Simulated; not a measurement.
# Run report: TiAl, geometry relaxation

The run: geometry relaxation of TiAl (P4/mmm, 2 atoms in the cell). Method and program: DFT r2SCAN, scalar-relativistic, plane waves, PAW, no spin polarisation.

The structure derives from a Materials Project entry. Figures and captions count atoms from 1; the log counts them from 0 in places.

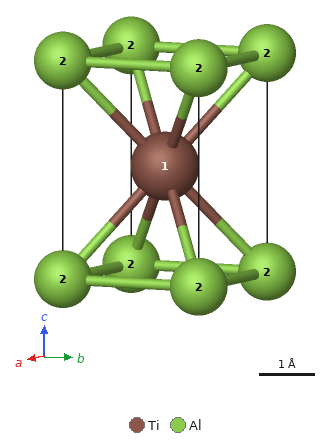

Figure 1. The structure as given in the input (ball-and-stick view of the cell of the calculation, seen at an oblique angle; atoms are numbered from 1 in the order of the input). An atom can appear more than once, as a periodic image.

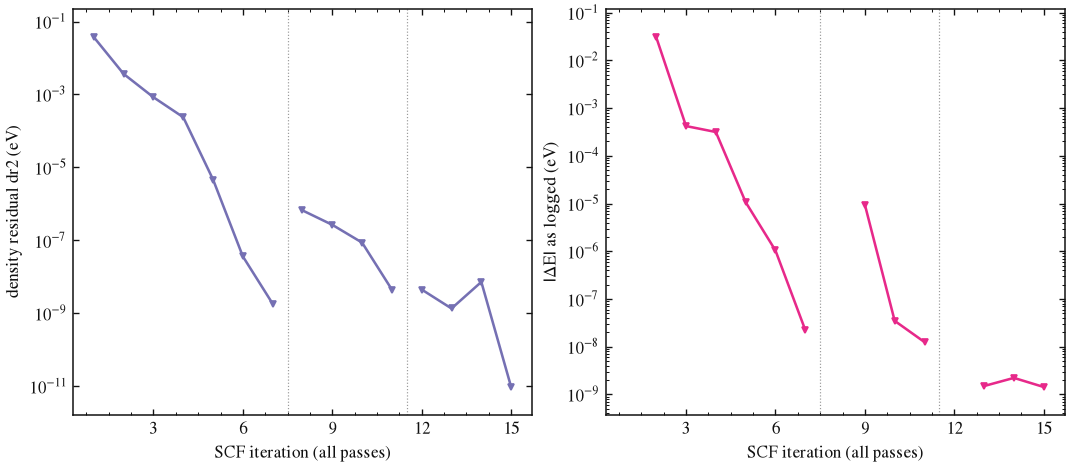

Figure 2. Convergence of the self-consistent field: density residual dr2 and size of the energy change against the SCF iteration. The dotted lines part the SCF passes of the relaxation: geometry steps, rejected trials and re-solves on a re-selected basis. The passes take 7, 4 and 4 iterations.

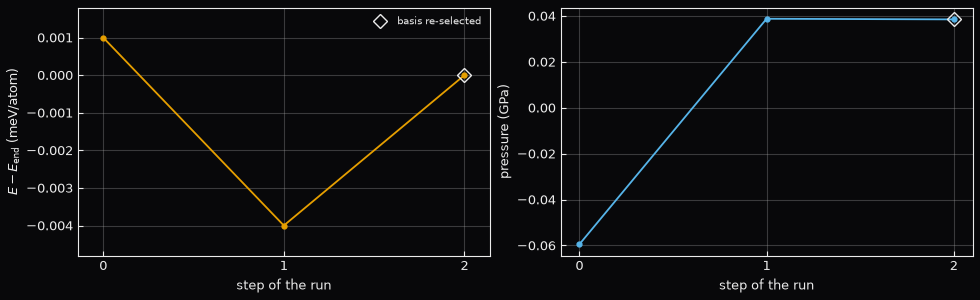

Figure 3. Progress of the relaxation, step by step (the first geometry is step 0 here and step 1 in the log). The atoms keep their places relative to the cell (all moves are under 0.005 Å). The volume changes by −0.1 %, with a = b 2.811 → 2.810 Å (0.0 %), c stays at 4.066 Å. The space group stays P4/mmm (No. 123). After 1 geometry step the energy has fallen by next to nothing (0.0 meV per atom). All forces vanish by symmetry, so only the cell relaxes. Pressure: −0.06 GPa at the start and 0.04 GPa at the end. A last SCF at the same geometry on a re-selected plane-wave basis shifts the energy by +0.0 meV per atom. (Atoms are counted from 1 in the order of the input.)

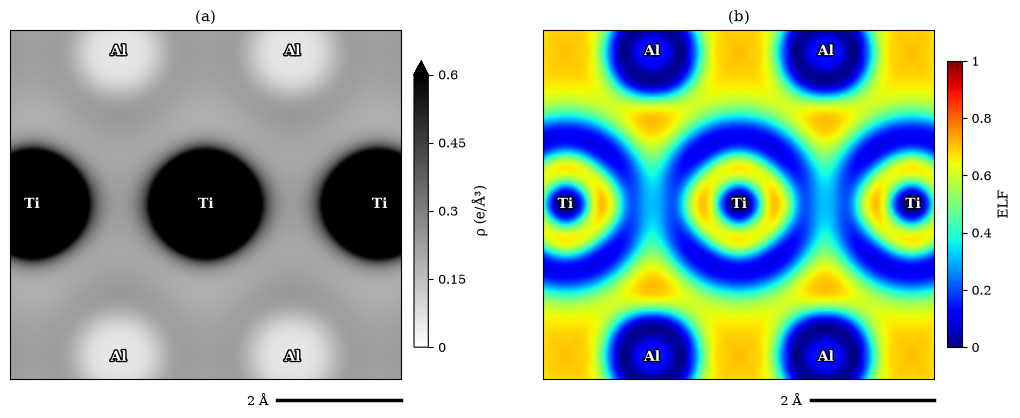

Figure 4. (a) valence charge density (pseudo); (b) electron localisation function on the (011̄) plane of the conventional cell. The section cuts through Ti and Al sites. Ti–Ti (2.81 Å): ρ at the midpoint is about 0.24 e/Å³; the ELF is about 0.30 at the midpoint; no localised pair between them. Al–Al (2.81 Å): ρ at the midpoint is about 0.23 e/Å³; the ELF peaks at about 0.70 between the atoms. Ti–Al (2.84 Å): the density is about 0.2 e/Å³ at the midpoint; the ELF is about 0.40 at the midpoint (metallic bonding. Away from the nuclei the density in this plane falls to 0.19 e/Å³ at its lowest. The strong features right at Ti lie inside the PAW spheres (semicore, d or f shells) and say nothing about bonding. In a PAW calculation such maps are meaningful between the atoms, not at the nuclei.

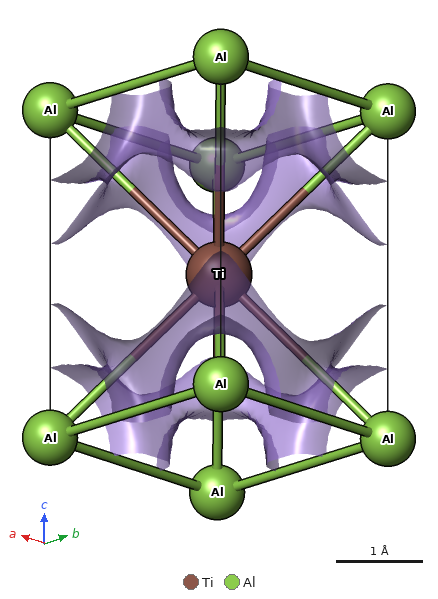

Figure 5. Isosurface of the ELF at 0.65 (purple), seen at an oblique angle. Core shells and regions of very low density are left out. Sticks mark near contacts. The outline is the cell set on symmetry axes. Along the contacts the grid gives the following. Ti–Ti (2.81 Å): the ELF is about 0.30 at the midpoint (no localised pair between them). Al–Al (2.81 Å): the ELF peaks at about 0.70 between the atoms.

These pictures come from the run below.

### The input
```yaml
crystal:
  lattice:
    - [2.81075181, 0.0, 0.0]
    - [0.0, 2.81075181, 0.0]
    - [0.0, 0.0, 4.06642192]
  atoms:
    - { symbol: Ti, position: [0.5, 0.5, 0.5] }
    - { symbol: Al, position: [0.0, 0.0, 0.0] }
basis:
  ecutwfc: 500
kpoints:
  mp_grid: { grid: [14, 14, 10] }
hamiltonian:
  xc: r2scan
scf:
  occupations: { method: gaussian, width: 0.1 }
output:
  forces: true
  stress: true
  eigenvalues: true
  write_density: true
  write_potential: true
  elf: true
  volumetric_format: npy
relax:
  adjacent_minimum: "off"
  f_tol: 0.005
  max_steps: 80
  cell: { stress_tol: 0.05 }
```

Launched with:
```bash
dft run input.yaml --threads 1 --pin off --max-ram 2560MiB --backend cpu --events-out ev --progress --plain --runs-dir out
```

### Output
```
Engine: dft, aarch64-unknown-linux-gnu
Pseudopotentials: kind: paw
Pseudopotential: Ti, paw, valence charge 12, recommended cutoff 500 eV (meta_gga), Ti.paw
Pseudopotential: Al, paw, valence charge 3, recommended cutoff 500 eV (meta_gga), Al.paw
Functional definition: r2SCAN
  parameter k0 = 0.174
  parameter k1 = 0.065
  parameter a1 = 4.9479
  exchange = r2scan_x(k0 = k0, k1 = k1, a1 = a1)
  correlation = r2scan_c
Crystal: 2 atoms, lattice volume = 32.126 Å³
Basis set: ecut = 500 eV, 815 PW (Γ), exchange–correlation on 96×96×120 points (64 copies of the dense FFT grid, shifted against one another)
Bands: 12, of which v1, the nominal top of the filled ones, is band 8 counted from 1 (7 counted from 0)
Symmetry: 16 space group operations
Space group: P4/mmm (ITA 123), of the structure as read, at distance tolerance 3.2e-5 Å
k-points: 216 of 1960
Non-local potential: Ti, projectors of the file, l = 0: 3, l = 1: 2, l = 2: 3, l = 3: 1
Non-local potential: Al, projectors of the file, l = 0: 2, l = 1: 2, l = 2: 1
PAW form: soft (Blöchl's): semilocal exchange-correlation on the pseudo side does not see the compensation charge
PAW frozen core: Ti, regenerated for the run's functional (the file was generated under x = pbe(κ = 0.804, μ = 0.2195149727645171), c = pbe(β = 0.06672455060314922))
PAW frozen core: Al, regenerated for the run's functional (the file was generated under x = pbe(κ = 0.804, μ = 0.2195149727645171), c = pbe(β = 0.06672455060314922))
PAW one-centre angular grid: Ti, 590 points (default); XC on 160 Gauss nodes
PAW one-centre angular grid: Al, 302 points (default); XC on 160 Gauss nodes
Initial density: superposition of atomic densities (neutral atoms: chi_scale 0, normalization atom), corrected by the library's trained network
Initial wavefunctions: pseudopotential atomic-orbital guess
Functional: x = r2scan, c = r2scan; τ floored in thin density (d = 2e-4 eV/Å³)
SCF iter   1: F=—  HF=-3045.657385 eV  |F-HF|=—  |Δ(HF+E_count)|=         —  Δρ=1.17e-2  dr2=3.72e-2  dr2_τ=1.89e-2  ethr=1.77e-3  ⟨swp⟩=4.9  Hψ=13182  notcnv=0
preconditioner: auto → none  [metal: Δε(μ)=0.016 eV  Ē_g=5.805 eV  σ=0.100 eV  W_gap=0.09  n_scr=6 (ndim 8)  ℏωp=17.3 eV  f_vac=0.000  D(μ)=1.56/eV (n_scr^D=14)  sad-step TF]
SCF iter   2: F=—  HF=-3045.688117 eV  |F-HF|=—  |Δ(HF+E_count)|=   3.07e-2  Δρ=4.16e-3  dr2=3.66e-3  dr2_τ=5.84e-4  ethr=2.48e-4  ⟨swp⟩=2.5  Hψ=6503  notcnv=0  defer=47
SCF iter   3: F=—  HF=-3045.688538 eV  |F-HF|=—  |Δ(HF+E_count)|=   4.21e-4  Δρ=1.92e-3  dr2=8.39e-4  dr2_τ=4.31e-5  ethr=2.44e-5  ⟨swp⟩=2.3  Hψ=3332  notcnv=0  defer=47
SCF iter   4: F=—  HF=-3045.688854 eV  |F-HF|=—  |Δ(HF+E_count)|=   3.16e-4  Δρ=8.60e-4  dr2=2.38e-4  dr2_τ=1.88e-5  ethr=5.59e-6  ⟨swp⟩=2.7  Hψ=3841  notcnv=0  defer=47
SCF iter   5: F=—  HF=-3045.688865 eV  |F-HF|=—  |Δ(HF+E_count)|=   1.07e-5  Δρ=1.84e-4  dr2=4.66e-6  dr2_τ=4.00e-7  ethr=1.58e-6  ⟨swp⟩=2.2  Hψ=3078  notcnv=0  defer=47
SCF iter   6: F=—  HF=-3045.688866 eV  |F-HF|=—  |Δ(HF+E_count)|=   1.04e-6  Δρ=1.59e-5  dr2=3.63e-8  dr2_τ=1.48e-9  ethr=6.67e-10  ⟨swp⟩=6.4  Hψ=14303  notcnv=0
SCF iter   7: F=-3045.688866 eV  HF=-3045.688866 eV  |F-HF|=2.38e-10  |Δ(HF+E_count)|=   2.24e-8  Δρ=2.66e-6  dr2=1.83e-9  dr2_τ=4.58e-11  ethr=2.42e-10  ⟨swp⟩=4.2  Hψ=12345  notcnv=0
SCF 1 converged in 7 iterations: F = -3045.688866 eV  dr2 = 1.83e-9
  greatest PAW one-centre occupation: 1.001 electrons in one spin orbital (limit 2), on the Ti atom at site 0 (counted from 0), in its partial waves of l = 1
relax step   1: F+E_penalty+E_count = -3045.68886590 eV  Δ(F+E_penalty+E_count) = +0.000e0 eV  max|allowed force component| = 1.017e-28 eV/Å  Δτ_max = 0.0000 Å  P = -0.059 GPa  Ω = 32.126 Å³  (7 SCF iters, dr2 threshold 1.00e-7 eV, accepted)
Crystal: 2 atoms, lattice volume = 32.100 Å³
Initial density: handed on by an earlier stage of this run
Initial wavefunctions: those handed on with the density
iter 1 solved again at ethr=3.98e-9 eV; its pass at ethr=3.10e-3 eV (dr2=5.97e-7 eV) is discarded
SCF iter   1: F=—  HF=-3045.688866 eV  |F-HF|=—  |Δ(HF+E_count)|=         —  Δρ=3.47e-5  dr2=6.64e-7  dr2_τ=5.32e-6  ethr=3.98e-9  ⟨swp⟩=2.0  Hψ=16101  notcnv=0
preconditioner: auto → none  [metal: Δε(μ)=0.013 eV  Ē_g=5.732 eV  σ=0.100 eV  W_gap=0.07  n_scr=6 (ndim 8)  ℏωp=17.3 eV  f_vac=0.000  D(μ)=1.58/eV (n_scr^D=14)]
SCF iter   2: F=—  HF=-3045.688876 eV  |F-HF|=—  |Δ(HF+E_count)|=   9.44e-6  Δρ=2.13e-5  dr2=2.67e-7  dr2_τ=1.08e-8  ethr=3.98e-9  ⟨swp⟩=2.0  Hψ=4239  notcnv=0
SCF iter   3: F=—  HF=-3045.688876 eV  |F-HF|=—  |Δ(HF+E_count)|=   3.48e-8  Δρ=1.61e-5  dr2=8.69e-8  dr2_τ=6.81e-9  ethr=1.78e-9  ⟨swp⟩=2.1  Hψ=3274  notcnv=0
SCF iter   4: F=-3045.688876 eV  HF=-3045.688876 eV  |F-HF|=2.20e-9  |Δ(HF+E_count)|=   1.25e-8  Δρ=5.00e-6  dr2=4.46e-9  dr2_τ=1.08e-9  ethr=7.30e-11  ⟨swp⟩=5.0  Hψ=12147  notcnv=0
SCF 2 converged in 4 iterations: F = -3045.688876 eV  dr2 = 4.46e-9
relax step   2: F+E_penalty+E_count = -3045.68887589 eV  Δ(F+E_penalty+E_count) = -9.991e-6 eV  max|allowed force component| = 7.642e-31 eV/Å  Δτ_max = 0.0000 Å  P = +0.039 GPa  Ω = 32.100 Å³  energy of the carried Pulay correction = +8.059e-6 eV  (4 SCF iters, dr2 threshold 1.09e-8 eV, accepted)
Initial wavefunctions: pseudopotential atomic-orbital guess (no wavefunctions were taken with the density)
iter 1 solved again at ethr=4.54e-9 eV; its pass at ethr=3.10e-3 eV (dr2=6.81e-7 eV) is discarded
SCF iter   1: F=—  HF=-3045.688868 eV  |F-HF|=—  |Δ(HF+E_count)|=         —  Δρ=5.18e-6  dr2=4.49e-9  dr2_τ=1.21e-9  ethr=4.54e-9  ⟨swp⟩=3.1  Hψ=20894  notcnv=0
preconditioner: auto → none  [metal: Δε(μ)=0.013 eV  Ē_g=5.731 eV  σ=0.100 eV  W_gap=0.07  n_scr=6 (ndim 8)  ℏωp=17.3 eV  f_vac=0.000  D(μ)=1.58/eV (n_scr^D=14)]
SCF iter   2: F=—  HF=-3045.688868 eV  |F-HF|=—  |Δ(HF+E_count)|=   1.50e-9  Δρ=2.52e-6  dr2=1.36e-9  dr2_τ=2.01e-10  ethr=2.99e-11  ⟨swp⟩=2.8  Hψ=3977  notcnv=0
SCF iter   3: F=—  HF=-3045.688868 eV  |F-HF|=—  |Δ(HF+E_count)|=   2.22e-9  Δρ=3.65e-6  dr2=7.26e-9  dr2_τ=2.38e-10  ethr=9.03e-12  ⟨swp⟩=2.0  Hψ=4031  notcnv=0  recentre
SCF iter   4: F=-3045.688868 eV  HF=-3045.688868 eV  |F-HF|=9.09e-13  |Δ(HF+E_count)|=   1.43e-9  Δρ=2.50e-7  dr2=9.57e-12  dr2_τ=1.15e-12  ethr=1.00e-12  ⟨swp⟩=4.0  Hψ=11708  notcnv=0
SCF 3 converged in 4 iterations: F = -3045.688868 eV  dr2 = 9.57e-12
relax step   3: F+E_penalty+E_count = -3045.68886844 eV  Δ(F+E_penalty+E_count) = +7.451e-6 eV  max|allowed force component| = 1.689e-30 eV/Å  Δτ_max = 0.0000 Å  P = +0.038 GPa  Ω = 32.100 Å³  stress off target by 4.04e-2 GPa  SCF on the basis re-selected at this cell (its energy is not comparable with the rows above)  (4 SCF iters)
basis re-selected at this cell: Δ(F+E_penalty+E_count) = +7.451e-6 eV, ΔP = -0.000 GPa vs the last step (what re-selecting the basis moved, of the pressure what is left beyond the Pulay correction that the steps carried, after the strain that the cell walked since its last selection, with what the two solves' SCF thresholds leave and, on support functions, any second-order correction that the steps lacked; it is no measure of the basis error at this ecutwfc). This SCF's stress stands 4.04e-2 GPa from its target on what of the cell is left free (relax.cell.stress_tol is 5.00e-2 GPa) and its largest allowed force component is 1.69e-30 eV/Å (relax.f_tol is 5.00e-3 eV/Å): within both
SCF converged after 4 iterations
Free energy (F): -3045.688868 eV
Harris-Foulkes:  -3045.688868 eV  (|F-HF|=9.09e-13)
Internal energy: -3045.680958 eV  (E = F + TS)
E sigma→0 (E₀):  -3045.684913 eV
Entropy (-TS):   -0.007910 eV (-3.955 meV/atom)
Fermi energy:    11.132237 eV
--- Per-component energies (eV) ---
  E_band       = -176.578230
  E_kinetic    = 297.207815
  E_local      = -1069.652329  (includes V_loc(G=0)·N_el)
  E_nonlocal   = 17.874867
  E_hartree    = 458.445110
  E_xc         = -130.326612
  E_vxc        = -164.831394  (∫ρ·V_xc dr)
  E_paw        = -1530.537955  (= ΣΔE_a)
  E_vpaw       = -184.406405  (= ΣTr[D̂ρ^β])
  E_aug_tail   = 0.000092  (compensation charges beyond the density's cutoff)
  E_vtau       = 10.338976  (kinetic-family band-sum trace: ∫τ·v_τ [+ j·A + Jᵃ·Aᵃ] dr)
  E_ewald      = -1088.378381
  E_core_change = -0.313565  (= ΣΔE_core)
  E_smearing   = -0.007910  (= −TS)
  E_closure    = -0.000000  (closes the sum)
  Σ components = -3045.688868   (vs F -3045.688868, Δ=0.00e0)
--- Forces (eV/Å), atoms counted from 1 ---
  atom   1  Ti     0.00000000     0.00000000     0.00000000
  atom   2  Al    -0.00000000     0.00000000     0.00000000
  max |Σ_I F_I| component: 3.18e-30 eV/Å
--- Stress (GPa, compression-positive) ---
        0.037518       0.000000       0.000000
        0.000000       0.037518       0.000000
        0.000000       0.000000       0.040448
  P = ⅓ Tr σ = 0.0385 GPa (0.385 kbar)
--- Band table (eV; the first three rows and the last of 216) ---
  k-point 0: bands = ["-47.8443", "-23.2012", "-22.7150", "-22.7150", "1.4696", "9.1239", "10.1481", "10.5899", "13.5136", "13.5136", "14.8543", "17.7127"]
  k-point 1: bands = ["-47.8443", "-23.2030", "-22.7150", "-22.7150", "1.5663", "8.6353", "10.1645", "10.8796", "13.4748", "13.4748", "14.8557", "18.0043"]
  k-point 2: bands = ["-47.8441", "-23.2079", "-22.7148", "-22.7148", "1.8475", "7.6912", "10.2081", "11.3006", "13.3773", "13.3773", "14.8591", "18.7695"]
  k-point 215: bands = ["-47.7167", "-23.1627", "-23.1627", "-23.0893", "8.5111", "8.7155", "8.7155", "13.3204", "13.5130", "13.7977", "15.4449", "15.4449"]
--- Relaxed structure (2 steps of the walk, 2 accepted, 1 SCFs on fresh bases) ---
  F+E_penalty+E_count = -3045.68886844 eV   max|allowed force component| = 1.689e-30 eV/Å   (the final SCF, on the basis selected at the relaxed cell)
  cell:  # Å, volume = 32.1001 Å³
    - [2.809842433108127, 0.0, 0.0]
    - [0.0, 2.809842433108127, 0.0]
    - [0.0, 0.0, 4.065767296928534]
  atoms:
    - { symbol: Ti, position: [0.5, 0.5, 0.5] }
    - { symbol: Al, position: [1.3918145264972977e-35, -1.0706265588440752e-36, 0.0] }
```

### Trajectory as extended XYZ (Å, eV, eV/Å), 3 frames, from step=1 to step=3
```
2
Lattice="2.8108 0.0000 0.0000 0.0000 2.8108 0.0000 0.0000 0.0000 4.0664" Properties=species:S:1:pos:R:3:forces:R:3 step=1 energy=-3045.68887 pressure_GPa=-0.06
Ti    1.4054    1.4054    2.0332    0.0000   0.0000   0.0000
Al    0.0000    0.0000    0.0000    0.0000   0.0000   0.0000
2
Lattice="2.8098 0.0000 0.0000 0.0000 2.8098 0.0000 0.0000 0.0000 4.0658" Properties=species:S:1:pos:R:3:forces:R:3 step=2 energy=-3045.68888 pressure_GPa=0.04
Ti    1.4049    1.4049    2.0329    0.0000   0.0000   0.0000
Al    0.0000    0.0000    0.0000    0.0000   0.0000   0.0000
2
Lattice="2.8098 0.0000 0.0000 0.0000 2.8098 0.0000 0.0000 0.0000 4.0658" Properties=species:S:1:pos:R:3:forces:R:3 step=3 energy=-3045.68887 pressure_GPa=0.04
Ti    1.4049    1.4049    2.0329    0.0000   0.0000   0.0000
Al    0.0000    0.0000    0.0000    0.0000   0.0000   0.0000
```

### Results in brief

- outcome: converged
- space group (tolerance 0.01 Å): P4/mmm (123)
- electrons treated: 15
- free energy: −3045.6889 eV
- Fermi energy: 11.132 eV
- gap on the k-point mesh: none (metallic)
- pressure: 0.04 GPa
- final volume: 32.10 Å³
- largest force (length of the vector) at the end: under 0.001 eV/Å
- final cell: a = 2.810 Å, b = 2.810 Å, c = 4.066 Å, α = 90.00°, β = 90.00°, γ = 90.00°
- hardware: 1 thread of Arm Neoverse V2, 24 GiB of memory available, shared host
- wall time: 31 s
- peak memory: 0.47 GiB
